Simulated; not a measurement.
## Nudged elastic band, with input and output: Ti₁₂HO₂₄ (charge +1) (part 3 of 3)

The same run, continued: Ti₁₂HO₂₄ (defect cell, 37 atoms in the cell, total charge +1); DFT PBEsol, scalar-relativistic, plane waves, PAW, no spin polarisation; cutoff 420 eV, 2×2×2 k-mesh, Gaussian smearing of 0.02 eV. The structure derives from a Materials Project entry. It belongs to a series of runs on one base structure; here: climbing-image band for the jump of H by 0.82 A.

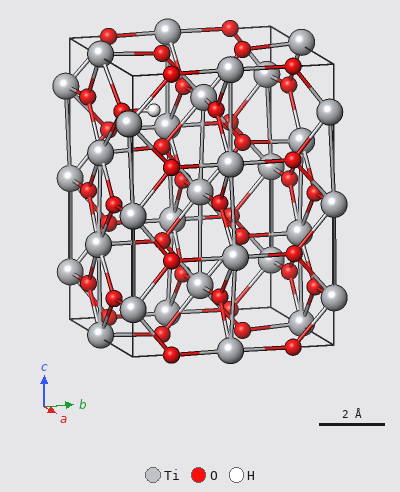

*The input geometry (ball-and-stick view of the cell of the calculation, seen slightly off an axis).*

Output, continued
```
  k-point 3: bands = ["-47.3772", "-47.3764", "-47.3606", "-47.3601", "-47.3315", "-47.3312", "-47.3196", "-47.3190", "-47.3080", "-47.3078", "-47.2347", "-47.2347", "-24.0627", "-24.0619", "-23.9956", "-23.9952", "-23.8602", "-23.8587", "-23.8000", "-23.7991", "-23.7970", "-23.7902", "-23.7749", "-23.7673", "-23.7419", "-23.7361", "-23.7223", "-23.7172", "-23.6814", "-23.6796", "-23.6688", "-23.6673", "-23.6495", "-23.6436", "-23.6415", "-23.6400", "-23.6384", "-23.6359", "-23.6305", "-23.6270",
      "-23.6204", "-23.6170", "-23.5882", "-23.5872", "-23.5786", "-23.5770", "-23.5582", "-23.5564", "-9.0890", "-8.5051", "-8.2441", "-8.1962", "-8.0707", "-7.8784", "-7.8609", "-7.8339", "-7.7966", "-7.7363", "-7.6962", "-7.5772", "-7.5018", "-7.4582", "-7.4122", "-7.3787", "-7.3496", "-7.3305", "-7.3182", "-7.2791", "-7.2163", "-7.2128", "-7.1940", "-7.1486", "2.7915", "3.8383", "3.8892", "3.9973", "4.1118", "4.2059", "4.2650", "4.3292",
      "4.3590", "4.4067", "4.4641", "4.4948", "4.5794", "4.5938", "4.6451", "4.6854", "4.8094", "4.8697", "4.8782", "5.0005", "5.0408", "5.0780", "5.0985", "5.2357", "5.3212", "5.3668", "5.6182", "5.6419", "5.6784", "5.6933", "5.8032", "5.9099", "5.9711", "6.0057", "6.0644", "6.1021", "6.3245", "6.3734", "6.4987", "6.5282", "6.5852", "6.6206", "6.7391", "6.7971", "6.8464", "6.8833", "6.9967", "7.0218",
      "7.0634", "7.1256", "7.1503", "7.2764", "7.3335", "7.4056", "7.4517", "7.4594", "7.5025", "7.5204", "7.5736", "7.6170", "7.7457", "7.8020", "7.9829", "8.0236", "8.0498", "8.1130", "8.1422", "8.1926", "8.2897", "8.3305", "8.5049", "8.7915", "11.3493", "11.4426", "11.4735", "11.4797", "11.5615", "11.5786", "11.6149", "11.7414", "11.7976", "11.8361", "11.9291", "11.9662", "12.0104", "12.0539", "12.0883", "12.1096",
      "12.1748", "12.1782", "12.2432", "12.3058", "12.3290", "12.3818", "12.4501", "12.5339", "12.5642", "12.6293", "12.6926", "12.7831", "12.8002", "12.8710", "12.8771", "12.9911", "13.0839", "13.1224", "13.2368", "13.4952", "14.1788"]
this run last wrote the band of iteration 10 to [file]
--- NEB band (7 images, 10 band iterations, 447 SCF iterations) ---
  forward barrier  = 0.246152 eV
  backward barrier = 0.246152 eV
  lagrangian_above_aufbau_ev (what the smearing adds, to first order; not taken off the barriers): saddle image +0.000000 eV, end points +0.000000 and +0.000000 eV
  climbing image's point = of an order that was not read
  energies are F+E_penalty+E_count in eV, relative to image 0
  image     s (Å)  Δ vs image 0  max|band force component| (eV/Å)
      0    0.0000      0.000000                                 —
      1    0.2049      0.023311                          4.708e-2
      2    0.4107      0.119785                          3.644e-2
  *   3    0.6171      0.246152                          1.559e-2
      4    0.8234      0.119743                          3.663e-2
      5    1.0292      0.023304                          4.726e-2
      6    1.2341     -0.000000                                 —
  climbing-image geometry (image 3):
  cell:  # Å, volume = 371.7179 Å³
    - [-4.5912433041, -4.5912433041, 0.0]
    - [-4.5912433041, 4.5912433041, 0.0]
    - [0.0, 0.0, -8.8170405773]
  atoms:
    - { symbol: Ti, position: [0.002326005152640448, 0.48646109288838624, 0.6618406633784449] }
    - { symbol: Ti, position: [0.002922574044538051, 0.5077061604724937, 0.33333128532232603] }
    - { symbol: Ti, position: [0.002296557408059091, 0.48652626815996813, 1.00482109520927] }
    - { symbol: Ti, position: [0.49767573713040836, 0.013540473318069929, 0.6618417767709565] }
    - { symbol: Ti, position: [0.4970760454468764, -0.007705844750261426, 0.3333312821522235] }
    - { symbol: Ti, position: [0.4977051923186744, 0.013475313993377064, 1.0048199862332656] }
    - { symbol: Ti, position: [0.5049060150863349, 0.4970563001393566, 0.49948984119107304] }
    - { symbol: Ti, position: [0.5048821267611063, 0.4969694095467976, 0.16716825545647926] }
    - { symbol: Ti, position: [0.4850776343042181, 0.5220899362744225, 0.833329039379874] }
    - { symbol: Ti, position: [-0.004905576288501226, 0.0029437920803566902, 0.49948984561810306] }
    - { symbol: Ti, position: [-0.0048816769973011615, 0.003030701825478835, 0.1671682562673406] }
    - { symbol: Ti, position: [0.01492133116693816, -0.022088303428449682, 0.8333290387300901] }
    - { symbol: O, position: [0.8035848564121063, 0.49242328992537343, 0.5000173322777137] }
    - { symbol: O, position: [0.8035807653628511, 0.49241758756012405, 0.16663726592500674] }
    - { symbol: O, position: [0.7913055113235228, 0.4382776572318723, 0.833327681029455] }
    - { symbol: O, position: [0.3065793194056438, -0.004838655645598988, 0.5003689683071265] }
    - { symbol: O, position: [0.3065842831246355, -0.004835167545869684, 0.16627952579207464] }
    - { symbol: O, position: [0.3113886772090553, -0.01057871057999013, 0.8333255425033286] }
    - { symbol: O, position: [0.01744693286219587, 0.1907663836888157, 0.6643042500424778] }
    - { symbol: O, position: [0.003981920568700836, 0.19258148450175105, 0.33333073048715145] }
    - { symbol: O, position: [0.01744674999173411, 0.19077126322090954, 1.0023422551341359] }
    - { symbol: O, position: [0.5139380300472727, 0.7021042805946107, 0.669294667028376] }
    - { symbol: O, position: [0.5023701839073578, 0.6974095533903937, 0.3333232893963805] }
    - { symbol: O, position: [0.5139393963771002, 0.7021071107974897, 0.9973567590121872] }
    - { symbol: O, position: [-0.002370348709283099, 0.8025899800636188, 0.33332329399586585] }
    - { symbol: O, position: [-0.013939684155903243, 0.7978916373113918, -0.0026432665706385234] }
    - { symbol: O, position: [-0.013938315639354937, 0.7978944790748692, 0.669294688213742] }
    - { symbol: O, position: [0.49601812106911897, 0.30741835751807095, 0.3333307234567546] }
    - { symbol: O, position: [0.48255274150212724, 0.3092284637997763, 0.0023421404081092907] }
    - { symbol: O, position: [0.48255255230688604, 0.30923333628934196, 0.6643043700729809] }
    - { symbol: O, position: [0.1934204621344492, 0.5048381578798748, 0.5003688967169622] }
    - { symbol: O, position: [0.19341550524330953, 0.504834669073958, 0.16627959455704047] }
    - { symbol: O, position: [0.18861043904302024, 0.5105775090871543, 0.8333255445094228] }
    - { symbol: O, position: [0.6964153769135046, 0.007576181780466207, 0.5000171994913105] }
    - { symbol: O, position: [0.6964194689620735, 0.0075818822720652435, 0.16663739922193913] }
    - { symbol: O, position: [0.7086930600925421, 0.06171847023335103, 0.8333276793616696] }
    - { symbol: H, position: [0.7500020291113422, 0.2500054979561842, 0.8333315719199792] }
```

The last band as extended XYZ (Å, eV, eV/Å)
```
37
Lattice="-4.5912 -4.5912 0.0000 -4.5912 4.5912 0.0000 0.0000 0.0000 -8.8170" Properties=species:S:1:pos:R:3:forces:R:3 image=0 energy=-43224.50461
Ti   -2.2288    2.2467   -5.8656    0.0003   0.0020  -0.0075
Ti   -2.3723    2.3000   -2.9392   -0.0002  -0.0018  -0.0027
Ti   -2.2299    2.2477   -8.8300    0.0024   0.0009   0.0106
Ti   -2.2518   -2.2446   -5.7958    0.0011  -0.0058  -0.0082
Ti   -2.2419   -2.3666   -2.9388    0.0013   0.0004  -0.0023
Ti   -2.2510   -2.2461   -8.8988    0.0019  -0.0018   0.0056
Ti   -4.5711   -0.0607   -4.4064    0.0021  -0.0003  -0.0102
Ti   -4.5699   -0.0616   -1.4707    0.0013  -0.0009   0.0038
Ti   -4.6063    0.1070   -7.3471   -0.0016   0.0007   0.0041
Ti    0.0109    0.0544   -4.4047   -0.0004   0.0005  -0.0087
Ti    0.0096    0.0551   -1.4725    0.0001  -0.0002   0.0050
Ti    0.0190   -0.2201   -7.3472    0.0014   0.0031   0.0013
O    -5.9686   -1.4235   -4.4095    0.0012   0.0002   0.0041
O    -5.9688   -1.4234   -1.4684    0.0027   0.0010  -0.0048
O    -5.8747   -1.4870   -7.3476   -0.0013  -0.0013  -0.0004
O    -1.3889   -1.4065   -4.3941    0.0014   0.0024   0.0037
O    -1.3890   -1.4067   -1.4838   -0.0002   0.0015   0.0006
O    -1.3957   -1.4678   -7.3474   -0.0006   0.0005  -0.0023
O    -0.9196    0.8305   -5.8814    0.0027  -0.0031   0.0038
O    -0.8927    0.8848   -2.9391   -0.0007   0.0004   0.0012
O    -0.9197    0.8307   -8.8137    0.0010  -0.0021  -0.0025
O    -5.5521    0.8866   -5.8894   -0.0010   0.0010   0.0020
O    -5.5012    0.8854   -2.9390   -0.0037   0.0032   0.0010
O    -5.5519    0.8864   -8.8056   -0.0029   0.0026  -0.0027
O    -3.6859    3.7019   -2.9391   -0.0007   0.0007   0.0008
O    -3.6478    3.7017   -0.0008   -0.0020   0.0022  -0.0028
O    -3.6474    3.7019   -5.8773   -0.0028   0.0016   0.0032
O    -3.6921   -0.8962   -2.9391    0.0009  -0.0012   0.0023
O    -3.6686   -0.8667    0.0058    0.0030  -0.0015  -0.0028
O    -3.6684   -0.8664   -5.8837   -0.0007  -0.0001   0.0036
O    -3.2052    1.3990   -4.4120   -0.0029  -0.0013   0.0061
O    -3.2052    1.3990   -1.4660   -0.0039  -0.0028  -0.0054
O    -3.2183    1.4301   -7.3475    0.0031   0.0010  -0.0010
O    -3.2042   -3.1715   -4.4108   -0.0018  -0.0016   0.0035
O    -3.2043   -3.1717   -1.4672   -0.0002  -0.0005  -0.0015
O    -3.4219   -3.0694   -7.3476   -0.0061   0.0058  -0.0014
H    -4.2182   -2.4624   -7.3484    0.0058  -0.0056   0.0008
37
Lattice="-4.5912 -4.5912 0.0000 -4.5912 4.5912 0.0000 0.0000 0.0000 -8.8170" Properties=species:S:1:pos:R:3:forces:R:3 image=2 energy=-43224.38483
Ti   -2.2287    2.2307   -5.8531    0.0242   0.0321  -0.0548
Ti   -2.3461    2.3040   -2.9390   -0.0249  -0.0318   0.0000
Ti   -2.2290    2.2316   -8.8420    0.0272   0.0277   0.0551
Ti   -2.3241   -2.2199   -5.8164    0.0761   0.0395   0.0591
Ti   -2.2486   -2.3294   -2.9390   -0.0182  -0.0279   0.0005
Ti   -2.3238   -2.2206   -8.8786    0.0738   0.0429  -0.0590
Ti   -4.5920   -0.0376   -4.4038    0.0088   0.0187  -0.0066
Ti   -4.5915   -0.0379   -1.4742    0.0109   0.0176   0.0075
Ti   -4.6310    0.1504   -7.3475   -0.0281  -0.0579   0.0004
Ti    0.0161    0.0362   -4.4045    0.0039   0.0052   0.0125
Ti    0.0155    0.0366   -1.4734    0.0012   0.0071  -0.0111
Ti    0.0232   -0.1959   -7.3475   -0.0771  -0.0866   0.0003
O    -5.9477   -1.4296   -4.4087    0.0039   0.0132  -0.0060
O    -5.9477   -1.4295   -1.4693    0.0037   0.0132   0.0057
O    -5.7284   -1.5756   -7.3475   -0.3041   0.1856   0.0002
O    -1.3837   -1.4306   -4.4090    0.0067   0.0246   0.0177
O    -1.3837   -1.4306   -1.4688    0.0067   0.0242  -0.0178
O    -1.3837   -1.4880   -7.3475   -0.0045  -0.0075   0.0000
O    -0.9512    0.7948   -5.8606    0.0227  -0.0057  -0.0140
O    -0.8994    0.8642   -2.9390    0.0127  -0.0054  -0.0002
O    -0.9513    0.7949   -8.8343    0.0234  -0.0061   0.0133
O    -5.5813    0.8675   -5.8983    0.0007   0.0191  -0.0075
O    -5.5079    0.8933   -2.9389   -0.0123   0.0088  -0.0004
O    -5.5812    0.8675   -8.7966    0.0000   0.0195   0.0072
O    -3.6742    3.6959   -2.9389   -0.0272   0.0318  -0.0005
O    -3.6061    3.7282    0.0198   -0.0379   0.0182  -0.0162
O    -3.6061    3.7281   -5.8977   -0.0388   0.0189   0.0160
O    -3.6848   -0.8715   -2.9390    0.0082  -0.0096  -0.0001
O    -3.6348   -0.8096   -0.0166   -0.0437  -0.0064   0.0269
O    -3.6349   -0.8095   -5.8612   -0.0430  -0.0068  -0.0276
O    -3.2059    1.4250   -4.4115   -0.0228  -0.0051  -0.0061
O    -3.2058    1.4251   -1.4664   -0.0229  -0.0050   0.0062
O    -3.2154    1.4665   -7.3475   -0.0521  -0.0395   0.0001
O    -3.2259   -3.1638   -4.4091   -0.0057   0.0022   0.0127
O    -3.2260   -3.1639   -1.4688   -0.0054   0.0022  -0.0131
O    -3.5499   -2.9737   -7.3475   -0.1008   0.0377   0.0000
H    -4.4420   -2.3770   -7.3475    0.5546  -0.3088  -0.0003
37
Lattice="-4.5912 -4.5912 0.0000 -4.5912 4.5912 0.0000 0.0000 0.0000 -8.8170" Properties=species:S:1:pos:R:3:forces:R:3 image=3 energy=-43224.25846
Ti   -2.2441    2.2228   -5.8355   -0.0147  -0.0080  -0.0013
Ti   -2.3444    2.3176   -2.9390   -0.0027  -0.0156   0.0001
Ti   -2.2443    2.2232   -8.8595   -0.0146  -0.0083   0.0015
Ti   -2.3471   -2.2228   -5.8355    0.0147   0.0080  -0.0013
Ti   -2.2468   -2.3176   -2.9390    0.0027   0.0156   0.0001
Ti   -2.3470   -2.2232   -8.8595    0.0146   0.0083   0.0015
Ti   -4.6003   -0.0360   -4.4040    0.0006   0.0135   0.0008
Ti   -4.5997   -0.0363   -1.4739    0.0002   0.0137  -0.0009
Ti   -4.6242    0.1699   -7.3475    0.0076   0.0123   0.0000
Ti    0.0090    0.0360   -4.4040   -0.0006  -0.0135   0.0008
Ti    0.0085    0.0363   -1.4739   -0.0002  -0.0137  -0.0009
Ti    0.0329   -0.1699   -7.3475   -0.0075  -0.0123   0.0000
O    -5.9503   -1.4286   -4.4087    0.0027   0.0028   0.0004
O    -5.9502   -1.4286   -1.4692    0.0027   0.0028  -0.0005
O    -5.6453   -1.6208   -7.3475    0.0045   0.0031   0.0000
O    -1.3854   -1.4298   -4.4118    0.0014   0.0018   0.0005
O    -1.3854   -1.4298   -1.4661    0.0013   0.0017  -0.0006
O    -1.3811   -1.4782   -7.3475    0.0073   0.0021   0.0000
O    -0.9560    0.7958   -5.8572    0.0037  -0.0048  -0.0039
O    -0.9025    0.8659   -2.9390   -0.0027   0.0047   0.0000
O    -0.9560    0.7958   -8.8377    0.0036  -0.0047   0.0039
O    -5.5831    0.8639   -5.9012    0.0060  -0.0057  -0.0027
O    -5.5085    0.8955   -2.9389    0.0047  -0.0033   0.0000
O    -5.5832    0.8639   -8.7937    0.0062  -0.0059   0.0026
O    -3.6740    3.6958   -2.9389   -0.0046   0.0032   0.0000
O    -3.5993    3.7273    0.0233   -0.0062   0.0059   0.0026
O    -3.5993    3.7273   -5.9012   -0.0061   0.0058  -0.0027
O    -3.6888   -0.8659   -2.9390    0.0027  -0.0047   0.0000
O    -3.6353   -0.7958   -0.0207   -0.0036   0.0047   0.0038
O    -3.6353   -0.7958   -5.8572   -0.0037   0.0048  -0.0038
O    -3.2059    1.4298   -4.4118   -0.0014  -0.0018   0.0005
O    -3.2058    1.4298   -1.4661   -0.0013  -0.0018  -0.0006
O    -3.2101    1.4782   -7.3475   -0.0073  -0.0021   0.0000
O    -3.2322   -3.1626   -4.4087   -0.0026  -0.0027   0.0004
O    -3.2322   -3.1626   -1.4692   -0.0027  -0.0027  -0.0005
O    -3.5371   -2.9704   -7.3475   -0.0042  -0.0033   0.0000
H    -4.5913   -2.2956   -7.3475   -0.0003   0.0002   0.0000
37
Lattice="-4.5912 -4.5912 0.0000 -4.5912 4.5912 0.0000 0.0000 0.0000 -8.8170" Properties=species:S:1:pos:R:3:forces:R:3 image=4 energy=-43224.38487
Ti   -2.2671    2.2199   -5.8164   -0.0760  -0.0394   0.0591
Ti   -2.3426    2.3294   -2.9390    0.0182   0.0280   0.0005
Ti   -2.2675    2.2206   -8.8786   -0.0738  -0.0428  -0.0591
Ti   -2.3626   -2.2307   -5.8531   -0.0242  -0.0321  -0.0547
Ti   -2.2451   -2.3040   -2.9390    0.0249   0.0317   0.0000
Ti   -2.3622   -2.2316   -8.8420   -0.0272  -0.0277   0.0550
Ti   -4.6073   -0.0362   -4.4045   -0.0040  -0.0052   0.0125
Ti   -4.6068   -0.0366   -1.4734   -0.0013  -0.0071  -0.0111
Ti   -4.6145    0.1959   -7.3475    0.0771   0.0864   0.0003
Ti    0.0008    0.0376   -4.4038   -0.0087  -0.0187  -0.0064
Ti    0.0002    0.0379   -1.4742   -0.0109  -0.0176   0.0074
Ti    0.0397   -0.1504   -7.3475    0.0282   0.0578   0.0004
O    -5.9566   -1.4274   -4.4091    0.0057  -0.0021   0.0127
O    -5.9565   -1.4274   -1.4688    0.0054  -0.0022  -0.0131
O    -5.6326   -1.6176   -7.3475    0.1009  -0.0378   0.0000
O    -1.3854   -1.4250   -4.4115    0.0227   0.0050  -0.0061
O    -1.3854   -1.4251   -1.4664    0.0228   0.0049   0.0062
O    -1.3759   -1.4665   -7.3475    0.0520   0.0394   0.0001
O    -0.9563    0.8095   -5.8612    0.0430   0.0068  -0.0277
O    -0.9065    0.8715   -2.9390   -0.0082   0.0095  -0.0001
O    -0.9564    0.8096   -8.8337    0.0437   0.0064   0.0270
O    -5.5764    0.8631   -5.8977    0.0387  -0.0188   0.0161
O    -5.5083    0.8953   -2.9389    0.0271  -0.0317  -0.0005
O    -5.5764    0.8631   -8.7972    0.0378  -0.0181  -0.0163
O    -3.6746    3.6980   -2.9389    0.0123  -0.0088  -0.0004
O    -3.6012    3.7238    0.0204   -0.0001  -0.0195   0.0072
O    -3.6012    3.7237   -5.8983   -0.0007  -0.0191  -0.0075
O    -3.6919   -0.8642   -2.9390   -0.0126   0.0053  -0.0002
O    -3.6400   -0.7949   -0.0173   -0.0233   0.0060   0.0133
O    -3.6401   -0.7948   -5.8606   -0.0226   0.0056  -0.0140
O    -3.2075    1.4306   -4.4090   -0.0067  -0.0246   0.0177
O    -3.2075    1.4306   -1.4688   -0.0067  -0.0242  -0.0178
O    -3.2075    1.4880   -7.3475    0.0046   0.0075   0.0000
O    -3.2348   -3.1617   -4.4087   -0.0038  -0.0131  -0.0060
O    -3.2348   -3.1618   -1.4693   -0.0036  -0.0131   0.0057
O    -3.4540   -3.0157   -7.3475    0.3042  -0.1855   0.0002
H    -4.7405   -2.2142   -7.3475   -0.5546   0.3089  -0.0003
37
Lattice="-4.5912 -4.5912 0.0000 -4.5912 4.5912 0.0000 0.0000 0.0000 -8.8170" Properties=species:S:1:pos:R:3:forces:R:3 image=6 energy=-43224.50461
Ti   -2.3395    2.2446   -5.7958   -0.0011   0.0058  -0.0082
Ti   -2.3493    2.3666   -2.9388   -0.0013  -0.0004  -0.0023
Ti   -2.3402    2.2461   -8.8988   -0.0019   0.0018   0.0056
Ti   -2.3624   -2.2467   -5.8656   -0.0003  -0.0020  -0.0075
Ti   -2.2189   -2.3000   -2.9392    0.0002   0.0018  -0.0027
Ti   -2.3613   -2.2477   -8.8300   -0.0024  -0.0009   0.0106
Ti   -4.6022   -0.0544   -4.4047    0.0003  -0.0005  -0.0087
Ti   -4.6008   -0.0551   -1.4725   -0.0001   0.0002   0.0050
Ti   -4.6102    0.2201   -7.3472   -0.0014  -0.0031   0.0013
Ti   -0.0202    0.0607   -4.4064   -0.0021   0.0003  -0.0102
Ti   -0.0214    0.0616   -1.4707   -0.0013   0.0009   0.0038
Ti    0.0150   -0.1070   -7.3471    0.0016  -0.0007   0.0041
O    -5.9783   -1.4197   -4.4108    0.0018   0.0016   0.0035
O    -5.9781   -1.4195   -1.4672    0.0002   0.0005  -0.0015
O    -5.7605   -1.5218   -7.3476    0.0061  -0.0058  -0.0014
O    -1.3860   -1.3990   -4.4120    0.0029   0.0013   0.0061
O    -1.3860   -1.3990   -1.4660    0.0039   0.0028  -0.0054
O    -1.3730   -1.4301   -7.3475   -0.0031  -0.0010  -0.0010
O    -0.9228    0.8664   -5.8837    0.0007   0.0001   0.0036
O    -0.8991    0.8962   -2.9391   -0.0009   0.0012   0.0023
O    -0.9226    0.8667   -8.8112   -0.0030   0.0015  -0.0028
O    -5.5351    0.8894   -5.8773    0.0028  -0.0016   0.0032
O    -5.4966    0.8894   -2.9391    0.0007  -0.0007   0.0008
O    -5.5347    0.8895   -8.8178    0.0020  -0.0022  -0.0028
O    -3.6813    3.7058   -2.9390    0.0037  -0.0032   0.0010
O    -3.6306    3.7048    0.0114    0.0029  -0.0026  -0.0027
O    -3.6304    3.7046   -5.8894    0.0010  -0.0009   0.0020
O    -3.6985   -0.8848   -2.9391    0.0007  -0.0004   0.0012
O    -3.6716   -0.8307    0.0033   -0.0010   0.0021  -0.0025
O    -3.6717   -0.8305   -5.8814   -0.0027   0.0031   0.0038
O    -3.2023    1.4065   -4.3941   -0.0014  -0.0024   0.0037
O    -3.2023    1.4067   -1.4838    0.0002  -0.0015   0.0006
O    -3.1955    1.4678   -7.3474    0.0006  -0.0005  -0.0023
O    -3.2139   -3.1677   -4.4095   -0.0012  -0.0002   0.0041
O    -3.2137   -3.1678   -1.4684   -0.0027  -0.0010  -0.0048
O    -3.3078   -3.1043   -7.3476    0.0013   0.0013  -0.0004
H    -4.9642   -2.1289   -7.3484   -0.0058   0.0056   0.0008
```

Summary

```tsv
quantity	value
outcome	converged
highest image above the start	0.246 eV
highest image above the end	0.246 eV
electrons treated	288
wall time	7.4 min (CPU time 43 min)
peak memory	3.1 GiB
```

Whether the highest image is a saddle point, and of what order, was not checked.

Hardware used: 8 threads of Intel Xeon Platinum 8259CL (Skylake/Cascade Lake). The host was shared with other jobs. The program was a development build.
